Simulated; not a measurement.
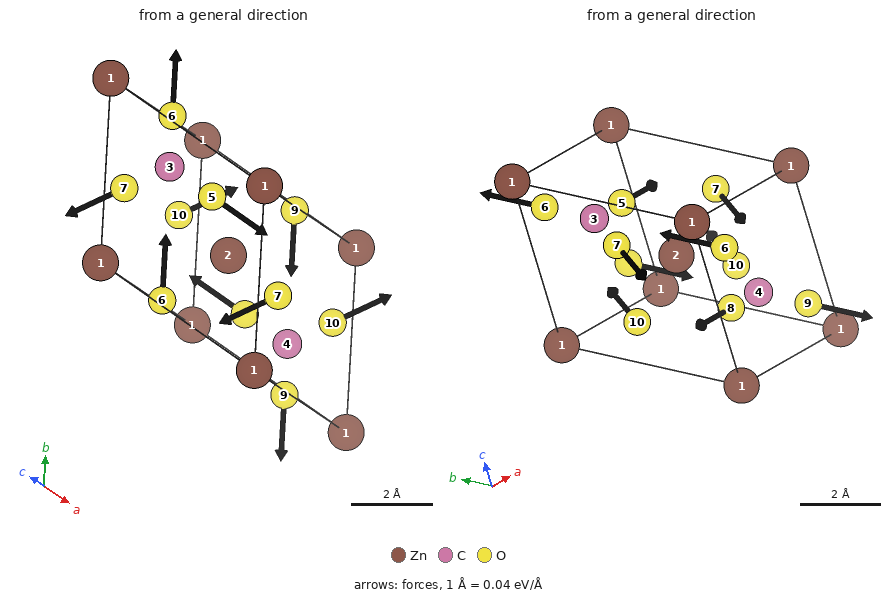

The image is a spheres-only drawing of a crystal, viewed from two general directions. The parallelepiped is the simulation cell. The arrows are the computed forces on the atoms.

System: ZnCO₃. Electronic-structure method: unnamed code, DFT, PAW plane waves, PBE. Parameters: wavefunction cutoff 420 eV, Brillouin-zone sampling on a 7×7×7 mesh, Fermi-Dirac smearing of 0.1 eV, no spin polarisation.

**Are the atoms in equilibrium?**

No. The atoms still feel forces of up to about 0.055 eV/Å, above a usual threshold of 0.01 to 0.03 eV/Å.

Note that this is a structure as deposited in the Crystallography Open Database, scaled to 101.1 % of the listed volume, and that it hasn't been relaxed. The program was used for an electronic-structure calculation on it.

Run time: the run behind this (10 atoms in its input) took 1.9 min (wall time) on one thread (processor not recorded). The program was a development build.
